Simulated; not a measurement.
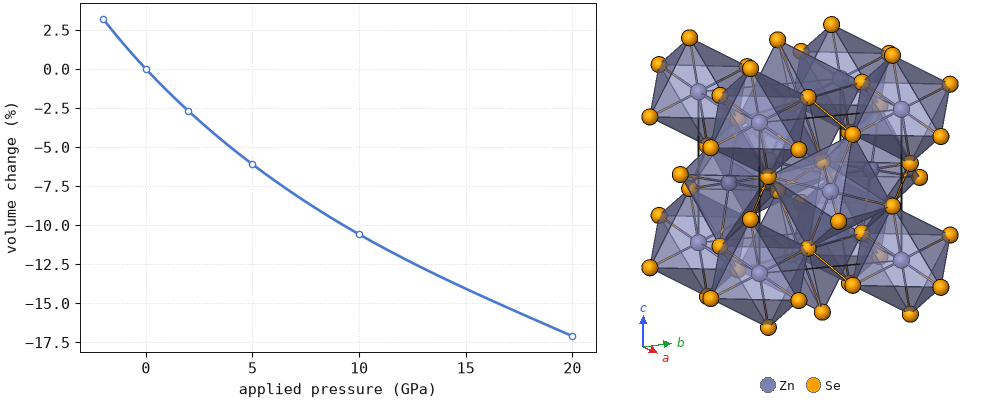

Plotted: volume change against applied pressure for ZnSe₂, space group Pa-3 (No. 205). The conventional cell is drawn beside the plot.

Starting cell:
```cif
data_structure
_symmetry_space_group_name_H-M 'P 1'
_symmetry_Int_Tables_number 1
_cell_length_a 6.2392
_cell_length_b 6.2392
_cell_length_c 6.2392
_cell_angle_alpha 90.000
_cell_angle_beta 90.000
_cell_angle_gamma 90.000
_cell_volume 242.88
loop_
_atom_site_label
_atom_site_type_symbol
_atom_site_fract_x
_atom_site_fract_y
_atom_site_fract_z
_atom_site_occupancy
Zn1 Zn 0.50000 0.50000 0.00000 1
Zn2 Zn 0.50000 0.00000 0.50000 1
Zn3 Zn 0.00000 0.50000 0.50000 1
Zn4 Zn 0.00000 0.00000 0.00000 1
Se1 Se 0.11000 0.89000 0.39000 1
Se2 Se 0.89000 0.39000 0.11000 1
Se3 Se 0.39000 0.11000 0.89000 1
Se4 Se 0.61000 0.61000 0.61000 1
Se5 Se 0.89000 0.11000 0.61000 1
Se6 Se 0.11000 0.61000 0.89000 1
Se7 Se 0.61000 0.89000 0.11000 1
Se8 Se 0.39000 0.39000 0.39000 1
```

Computed with an electronic-structure code: volume, enthalpy and cell of a crystal along a series of hydrostatic pressures at zero temperature, keeping its symmetry; changes are against the given cell; the k mesh follows the cell and the gap; plane waves with PAW datasets, Γ-centred k mesh; energies extrapolated to zero smearing. Level: PBEsol, no spin polarisation.

```json
{"setting": "wave cutoff", "value": "420 eV"}
{"setting": "occupations", "value": "Gaussian"}
{"setting": "k mesh at zero pressure", "value": "4×4×4"}
{"setting": "smearing width at zero pressure", "value": "0.02 eV"}
```

From this curve and the settings, what does the calculation give for the change of a and enthalpy change at the same points?

The change of a falls from 1.05 % at applied pressure −2 GPa to −6.07 % at 20 GPa. The enthalpy change rises from −0.26 eV/atom at applied pressure −2 GPa to 2.28 eV/atom at 20 GPa.

```tsv
applied pressure (GPa)	change of a (%)	enthalpy change (eV/atom)
-2	1.05	-0.26
0	0.00	0.00
2	-0.91	0.25
5	-2.08	0.61
10	-3.66	1.19
20	-6.07	2.28
```

Keep in mind: a crossing between the sampled k points may be missed; the gap is small or closes, and spin-orbit coupling could change it; coarse k mesh; narrow smearing for a metal.

Timing: 6 timed runs behind this (inputs of 12 atoms) needed 14 to 68 s of wall time each (median 38 s), on 2 to 4 threads of Intel Xeon 6975P-C (Granite Rapids) or Intel Xeon Platinum 8488C (Sapphire Rapids). Among them: PBEsol cell relaxation, 14 s on 4 threads. Launch command of the longest: `dft run input.yaml --threads 2 --pin off --max-ram 5120MiB --backend cpu --events-out ev --progress --plain --runs-dir out`. The hosts were shared with other jobs. The program was a development build.
